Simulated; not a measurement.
## SnS: a failed or faulty run and its cure

System: SnS (Fm-3m, 2 atoms in the cell).
Method of run A: DFT, PBE, dispersion d3bj, plane waves, PAW.

The structure derives from an entry of the Crystallography Open Database. Text and figures count atoms from 1; the logs count them from 0 in places.

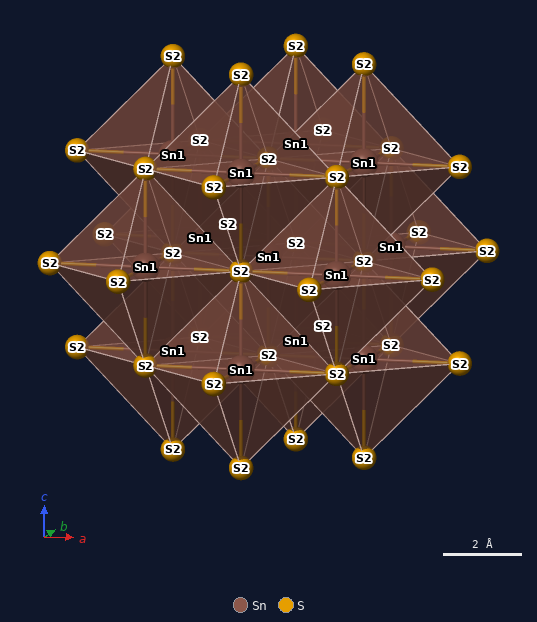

Fig. 1: The input geometry (polyhedral view of the cell 4 times as large as that of the calculation, set on its symmetry axes, seen slightly off an axis; polyhedra are completed across the faces of the cell; atoms are numbered from 1 in the order of the input).

Input, run A:
```yaml
crystal:
  lattice:
    - [0.0, 2.5726347905, 2.5726347905]
    - [2.5726347905, 0.0, 2.5726347905]
    - [2.5726347905, 2.5726347905, 0.0]
  atoms:
    - { symbol: Sn, position: [0.5, 0.5, 0.5] }
    - { symbol: S, position: [0.0, 0.0, 0.0] }
basis:
  ecutwfc: 420
kpoints:
  mp_grid: { grid: [12, 12, 12] }
hamiltonian:
  xc: pbe
  dispersion: d3bj
scf:
  occupations: { method: gaussian, width: 0.01 }
  max_iter: 60
output:
  forces: true
  eigenvalues: true
  stress: true
relax:
  adjacent_minimum: "off"
  f_tol: 0.001
  max_steps: 60
  cell: { stress_tol: 0.02, p_target: 40.0 }
magnetization:
  spin_polarized: many
```

Command:
```bash
dft run input.yaml --threads 1 --pin off --max-ram 3072MiB --backend cpu --events-out ev --progress --plain --runs-dir out
```

Hardware: 1 thread of Arm Neoverse V1, 24 GiB of memory available, shared host.

Output (run A):
```
Error: YAML parse error: error: line 29 column 19: invalid boolean (strict mode expects true/false)
  --> <input>:29:19
   |
27 |   cell: { stress_tol: 0.02, p_target: 40.0 }
28 | magnetization:
29 |   spin_polarized: many
   |                   ^ invalid boolean (strict mode expects true/false)
```

> Diagnose this run and give a change of the input that cures it.

The input was spoiled on purpose: a value of the wrong type (`magnetization.spin_polarized`). The program refused the input: “YAML parse error: error: line 29 column 19: invalid boolean (strict mode expects true/false) --> <input>:29:19 | 27 | cell: { stress_tol: 0.02, p_target: 40.0 } 28 | magnetization: 29 | spin_polarized: many | ^ invalid boolean (strict mode expects true/false)”

A run of the same system that converges differs from this input as follows (lines with − go, lines with + come):
```diff
-  max_iter: 60
-magnetization:
-  spin_polarized: many
```

Output, shortened to warnings, some set-up lines, iterations and results (run B):
```
Basis set: ecut = 420 eV, 645 PW (Γ), exchange–correlation on 50×50×50 points (8 copies of the dense FFT grid, shifted against one another)
Symmetry: 48 space group operations
k-points: 72 of 1728
Initial density: superposition of atomic densities (neutral atoms: chi_scale 0, normalization atom), corrected by the library's trained network
[...]
SCF iter   1: F=—  HF=-6926.461739 eV  |F-HF|=—  |Δ(HF+E_count)|=         —  Δρ=2.40e-3  dr2=1.95e-3  ethr=1.77e-3  ⟨swp⟩=6.3  Hψ=6212  notcnv=0
SCF iter   2: F=—  HF=-6926.459890 eV  |F-HF|=—  |Δ(HF+E_count)|=   1.85e-3  Δρ=7.93e-4  dr2=1.10e-4  ethr=9.77e-6  ⟨swp⟩=2.2  Hψ=2477  notcnv=0  defer=1
SCF iter   3: F=—  HF=-6926.459920 eV  |F-HF|=—  |Δ(HF+E_count)|=   2.99e-5  Δρ=4.01e-4  dr2=1.84e-5  ethr=5.48e-7  ⟨swp⟩=2.9  Hψ=1881  notcnv=0  defer=1
SCF iter   4: F=—  HF=-6926.459960 eV  |F-HF|=—  |Δ(HF+E_count)|=   4.03e-5  Δρ=6.31e-5  dr2=9.63e-7  ethr=9.21e-8  ⟨swp⟩=2.0  Hψ=1727  notcnv=0  defer=1
SCF iter   5: F=-6926.459961 eV  HF=-6926.459961 eV  |F-HF|=1.24e-8  |Δ(HF+E_count)|=   1.50e-7  Δρ=8.60e-6  dr2=1.47e-8  ethr=4.82e-9  ⟨swp⟩=2.9  Hψ=1745  notcnv=0  defer=1
[... 15 lines ...]
SCF iter   4: F=—  HF=-6926.446258 eV  |F-HF|=—  |Δ(HF+E_count)|=   1.12e-9  Δρ=7.28e-7  dr2=9.10e-11  ethr=9.80e-12  ⟨swp⟩=2.0  Hψ=1714  notcnv=0
SCF iter   5: F=—  HF=-6926.446258 eV  |F-HF|=—  |Δ(HF+E_count)|=  3.27e-11  Δρ=2.79e-7  dr2=1.38e-11  ethr=1.00e-12  ⟨swp⟩=2.1  Hψ=1734  notcnv=0
SCF iter   6: F=-6926.446258 eV  HF=-6926.446258 eV  |F-HF|=2.73e-12  |Δ(HF+E_count)|=  5.46e-12  Δρ=5.11e-8  dr2=3.08e-13  ethr=1.00e-12  ⟨swp⟩=5.6  Hψ=3883  notcnv=0
SCF 4 converged in 6 iterations: F = -6926.446258 eV  dr2 = 3.08e-13
relax step   4: F+E_penalty+E_count = -6926.44625834 eV  Δ(F+E_penalty+E_count) = +3.714e-5 eV  max|allowed force component| = 8.901e-29 eV/Å  Δτ_max = 0.0000 Å  P = +39.999 …
basis re-selected at this cell: Δ(F+E_penalty+E_count) = +3.714e-5 eV, ΔP = +0.001 GPa vs the last step (what re-selecting the basis moved, of the pressure what is left beyond the Pulay correction that the steps carried, after the strain that the cell walked since its last selection, with what the …
SCF converged after 6 iterations
Free energy (F): -6926.446258 eV
Harris-Foulkes:  -6926.446258 eV  (|F-HF|=2.73e-12)
Internal energy: -6926.446180 eV  (E = F + TS)
E sigma→0 (E₀):  -6926.446219 eV
Entropy (-TS):   -0.000078 eV (-0.039 meV/atom)
Fermi energy:    15.219343 eV
--- Per-component energies (eV) ---
  E_band       = 1.713327
  E_kinetic    = 304.924134
  E_local      = -770.992736  (includes V_loc(G=0)·N_el)
  E_nonlocal   = -2.679021
  E_hartree    = 509.387263
  E_xc         = -485.513363
  E_vxc        = -191.074116  (∫ρ·V_xc dr)
  E_paw        = -4735.053114  (= ΣΔE_a)
  E_vpaw       = -357.239463  (= ΣTr[D̂ρ^β])
  E_aug_tail   = 0.000001  (compensation charges beyond the density's cutoff)
  E_ewald      = -1745.548562
  E_disp       = -0.970781  (pairwise vdW)
  E_smearing   = -0.000078  (= −TS)
  E_closure    = 0.000000  (closes the sum)
  Σ components = -6926.446258   (vs F -6926.446258, Δ=0.00e0)
--- Forces (eV/Å), atoms counted from 1 ---
  atom   1  Sn     0.00000000    -0.00000000    -0.00000000
  atom   2  S     -0.00000000     0.00000000     0.00000000
  max |Σ_I F_I| component: 1.75e-28 eV/Å
--- Stress (GPa, compression-positive) ---
       39.999402       0.000000      -0.000000
        0.000000      39.999402       0.000000
       -0.000000       0.000000      39.999402
  P = ⅓ Tr σ = 39.9994 GPa (399.994 kbar)
--- Relaxed structure (3 steps of the walk, 3 accepted, 1 SCFs on fresh bases) ---
  F+E_penalty+E_count = -6926.44625834 eV   max|allowed force component| = 8.901e-29 eV/Å   (the final SCF, on the basis selected at the relaxed cell)
  cell:  # Å, volume = 33.9986 Å³
    - [1.2228892878949416e-33, 2.5712471421139274, 2.5712471421139274]
    - [2.5712471421139274, 8.407363854277724e-34, 2.5712471421139274]
    - [2.5712471421139274, 2.5712471421139274, -1.7833802115134564e-34]
  atoms:
    - { symbol: Sn, position: [0.49999999999999994, 0.49999999999999994, 0.49999999999999994] }
    - { symbol: S, position: [2.4369192347953606e-37, -1.9495353878906336e-37, -2.4369192348556457e-37] }
```

The two runs side by side:

```csv
quantity,run A,run B
outcome,refused,converged
free energy per atom (eV),–,−3463.2231
gap on the mesh (eV),–,0.00
pressure (GPa),–,40.00
volume per atom (Å³),–,17.00
largest force (eV/Å),–,0.000
SCF iterations,–,17
irreducible k-points,–,72
```

Notes on run B: The cell was relaxed to the target pressure of the input; what is minimised is then the enthalpy E + pV.
